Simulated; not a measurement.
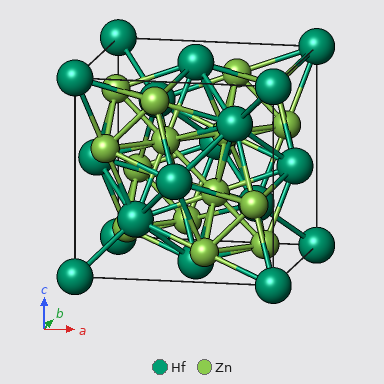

An orthographic ball-and-stick view of the structure, slightly off an axis. The edges of the conventional unit cell are marked.

The lattice constants are a = 7.426 Å, b = 7.426 Å, c = 7.426 Å, α = 90.00°, β = 90.00°, γ = 90.00°.

Sticks join Hf–Hf up to 3.53 Å, Hf–Zn up to 3.45 Å, Zn–Zn up to 2.94 Å (cut-off distances).

The composition is HfZn2.

Lattice type?

Answer. Face-centred cubic.

What is the Hermann-Mauguin symbol of the space group?

Answer. Fd-3m (No. 227), with Hf on 8a and Zn on 16d.

Which prototype does it follow?

Answer. Cubic Laves phase (C15, MgCu₂ type).

What is the coordination of Zn?

Answer. Each Zn has six Hf and six Zn (about 3.1 Å to Hf, 2.6 Å to Zn).

Is the bonded network molecular, chain-like, layered or three-dimensional?

Answer. The bonds build a three-dimensional framework.

Origin of the cell: a structure based on an entry of the Crystallography Open Database. The cell was then strained or its atoms displaced on purpose. A calculation with the program used it as input.

At this level of theory the cell isn't at rest (stretched, at -6 GPa), so its distances can differ from those at equilibrium, the more so the softer the solid.

Timing: a run of the r2SCAN single point behind this (6 atoms in its input) needed 16 s on one thread of Intel Xeon Platinum 8488C (Sapphire Rapids). The command was `dft run input.yaml --threads 1 --pin off --max-ram 2560MiB --backend cpu --events-out ev --progress --plain --runs-dir out`. The host was shared, so the time is rough. The program was a development build.
